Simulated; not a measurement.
Consider YTe.

Space group Fm-3m; the calculation finds a residual pressure of about 3 GPa at this fixed cell.

Input file:

```
crystal:
  lattice:
    - [0.0, 3.04, 3.04]
    - [3.04, 0.0, 3.04]
    - [3.04, 3.04, 0.0]
  atoms:
    - { symbol: "Y", position: [0.5, 0.5, 0.5] }
    - { symbol: Te, position: [0.0, 0.0, 0.0] }
basis:
  ecutwfc: 420
  fft_grid_basis: typed
kpoints:
  mp_grid: { grid: [10, 10, 10] }
hamiltonian:
  xc: pbe
  pseudopotentials: { kind: paw }
scf:
  occupations: { method: gaussian, width: 0.05 }
output:
  forces: true
  stress: true
  eigenvalues: true
  bader: true
  write_density: true
  volumetric_format: npy
  elf: true
```

Command:

```sh
dft run input.yaml --threads 1 --pin off --max-ram 3072MiB --backend cpu --events-out ev --progress --plain --runs-dir out
```

The picture shows the conventional cell (a = 6.08 Å, b = 6.08 Å, c = 6.08 Å, α = 90.00°, β = 90.00°, γ = 90.00°).

Method: DFT PBE, scalar-relativistic, plane waves, PAW.

### How does the converged density differ from a superposition of free atoms?

Te–Y (3.04 Å): Δρ is +0.02 e/Å³ at the midpoint. Over the whole cell, outside the masked cores, the largest gain, 0.04 e/Å³, lies 1.3 Å from a tellurium nucleus and 1.8 Å from an yttrium one, and the largest loss, 0.02 e/Å³, lies 1.3 Å from an yttrium nucleus. In all about 0.15 e an atom is rearranged against the free atoms. Bader charges: Y +1.51 and Te −1.51 e.

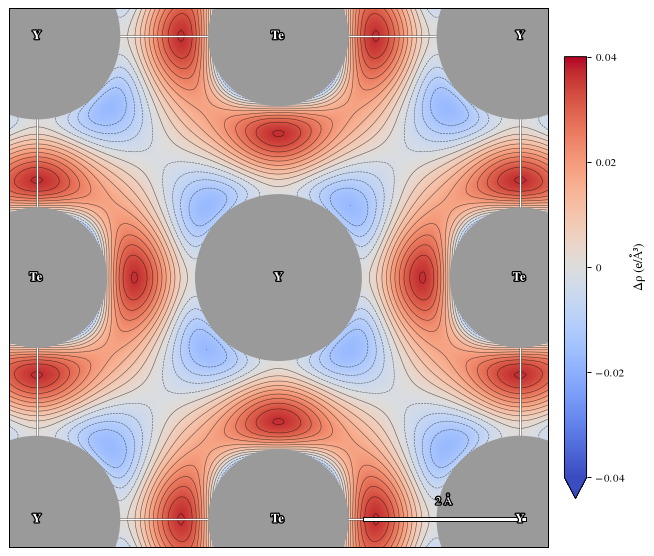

Computed deformation density: a map on the (100) plane of the conventional cell, with grey discs over the atomic cores.

Cores are masked to 1.0 Å (Y) and 0.9 Å (Te).

Core electrons are frozen (PAW), so the fields are smoothed inside the atomic spheres.

The run took 19 s on 1 thread of Arm Neoverse N1, with other jobs on the host, peak memory 0.35 GiB.
